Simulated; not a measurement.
**Mending a single-point calculation on WC**

System: WC (P-6m2, 4 atoms in the cell).
Method of run A: DFT, PBE, plane waves, PAW.

The structure derives from an entry of the Crystallography Open Database. Text and figures count atoms from 1; the logs count them from 0 in places.

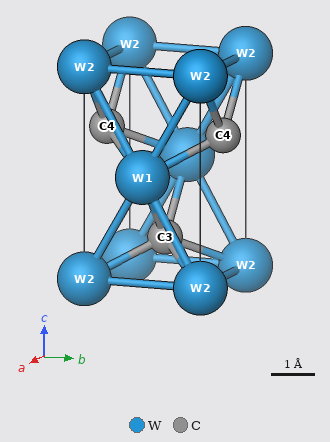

Figure 1. The input geometry (ball-and-stick view of the cell of the calculation, seen slightly off an axis; atoms are numbered from 1 in the order of the input).

## The input, run A
```yaml
crystal:
  lattice:
    - [0.0, 0.0, 2.8470758828]
    - [2.9217716515, 0.0, 0.0]
    - [0.0, 5.0606569486, 0.0]
  atoms:
    - { symbol: W, position: [0.0, 0.5, 0.5] }
    - { symbol: W, position: [0.0, 0.0, 0.0] }
    - { symbol: C, position: [0.5, 0.5, 0.1666666667] }
    - { symbol: C, position: [0.5, 0.0, 0.6666666667] }
basis:
  ecutwfc: 420
kpoints:
  mp_grid: { grid: [12, 12, 8] }
hamiltonian:
  xc: pbe
scf:
  max_iter: 60
output:
  forces: true
  eigenvalues: true
  stress: true
```

Command:
```bash
dft run input.yaml --threads 2 --pin off --max-ram 5120MiB --backend cpu --events-out ev --progress --plain --runs-dir out
```

Hardware: 2 threads of Arm Neoverse V2, 24 GiB of memory available, shared host.

## Output (run A)
```
Error: YAML parse error: `scf.occupations.method` is required: fixed only where the cell keeps a band gap throughout the run, explicit beside scf.occupations.values (under evaluate: without them), else a smearing such as fermi_dirac (scf.occupations.width is optional; its entry in the input reference gives the default)
```

What went wrong, and how is the input to be mended?

Answer. A setting was made wrong on purpose: no occupation method (`scf.occupations`). The program refused the input: “YAML parse error: `scf.occupations.method` is required: fixed only where the cell keeps a band gap throughout the run, explicit beside scf.occupations.values (under evaluate: without them), else a smearing such as fermi_dirac (scf.occupations.width is optional; its entry in the input reference gives the default)”

A run of the same system that converges differs from this input as follows (lines with − go, lines with + come):
```diff
-  max_iter: 60
+  occupations: { method: gaussian, width: 0.15 }
```

## Output, shortened to warnings, some set-up lines, iterations and results (run B)
```
Basis set: ecut = 420 eV, 821 PW (Γ), exchange–correlation on 40×40×72 points (8 copies of the dense FFT grid, shifted against one another)
Symmetry: 8 space group operations
k-points: 245 of 1152 (time reversal used)
Initial density: superposition of atomic densities (neutral atoms: chi_scale 0, normalization atom), corrected by the library's trained network
[...]
SCF iter   1: F=—  HF=-21272.116744 eV  |F-HF|=—  |Δ(HF+E_count)|=         —  Δρ=7.14e-3  dr2=5.04e-3  ethr=1.77e-3  ⟨swp⟩=5.0  Hψ=24193  notcnv=0
SCF iter   2: F=—  HF=-21272.121015 eV  |F-HF|=—  |Δ(HF+E_count)|=   4.27e-3  Δρ=4.09e-3  dr2=1.71e-3  ethr=1.40e-5  ⟨swp⟩=1.0  Hψ=7352  notcnv=0
SCF iter   3: F=—  HF=-21272.123075 eV  |F-HF|=—  |Δ(HF+E_count)|=   2.06e-3  Δρ=2.24e-4  dr2=8.42e-6  ethr=4.76e-6  ⟨swp⟩=2.3  Hψ=8372  notcnv=0
SCF iter   4: F=—  HF=-21272.123061 eV  |F-HF|=—  |Δ(HF+E_count)|=   1.36e-5  Δρ=6.04e-5  dr2=1.30e-6  ethr=2.34e-8  ⟨swp⟩=2.4  Hψ=9210  notcnv=0
SCF iter   5: F=-21272.123061 eV  HF=-21272.123061 eV  |F-HF|=1.52e-8  |Δ(HF+E_count)|=   2.18e-8  Δρ=1.47e-5  dr2=7.68e-8  ethr=3.62e-9  ⟨swp⟩=2.0  Hψ=7768  notcnv=0
SCF iter   6: F=-21272.123061 eV  HF=-21272.123061 eV  |F-HF|=5.02e-10  |Δ(HF+E_count)|=   3.13e-9  Δρ=3.42e-6  dr2=4.20e-9  ethr=2.13e-10  ⟨swp⟩=2.8  Hψ=18885  notcnv=0
SCF 1 converged in 6 iterations: F = -21272.123061 eV  dr2 = 4.20e-9
SCF converged after 6 iterations
Free energy (F): -21272.123061 eV
Harris-Foulkes:  -21272.123061 eV  (|F-HF|=5.02e-10)
Internal energy: -21272.117073 eV  (E = F + TS)
E sigma→0 (E₀):  -21272.120067 eV
Entropy (-TS):   -0.005988 eV (-1.497 meV/atom)
Fermi energy:    20.241374 eV
--- Per-component energies (eV) ---
  E_band       = -128.230266
  E_kinetic    = 1081.507615
  E_local      = -1350.052752  (includes V_loc(G=0)·N_el)
  E_nonlocal   = 50.709274
  E_hartree    = 475.697807
  E_xc         = -632.379617
  E_vxc        = -599.928579  (∫ρ·V_xc dr)
  E_paw        = -17322.096992  (= ΣΔE_a)
  E_vpaw       = -261.860550  (= ΣTr[D̂ρ^β])
  E_aug_tail   = -0.000112  (compensation charges beyond the density's cutoff)
  E_ewald      = -3575.502297
  E_smearing   = -0.005988  (= −TS)
  E_closure    = 0.000000  (closes the sum)
  Σ components = -21272.123061   (vs F -21272.123061, Δ=0.00e0)
--- Forces (eV/Å), atoms counted from 1 ---
  atom   1  W     -0.00000000     0.00078611     0.00000000
  atom   2  W     -0.00000000     0.00078611     0.00000000
  atom   3  C     -0.00000000    -0.00078619     0.00000000
  atom   4  C     -0.00000000    -0.00078619     0.00000000
  max |Σ_I F_I| component: 1.62e-7 eV/Å
--- Stress (GPa, compression-positive) ---
        0.173966       0.000000       0.000000
        0.000000      -0.033141       0.000000
        0.000000      -0.000000      -0.061241
  P = ⅓ Tr σ = 0.0265 GPa (0.265 kbar)
```

## The two runs side by side

| quantity | run A | run B |
| --- | --- | --- |
| outcome | refused | converged |
| free energy per atom (eV) | – | −5318.0308 |
| gap on the mesh (eV) | – | 0.00 |
| pressure (GPa) | – | 0.03 |
| volume per atom (Å³) | – | 10.52 |
| largest force (eV/Å) | – | 0.001 |
| SCF iterations | – | 6 |
| irreducible k-points | – | 245 |
| plane waves at Γ | – | 821 |

Notes on run B: Spin–orbit coupling is left out, which matters for W.
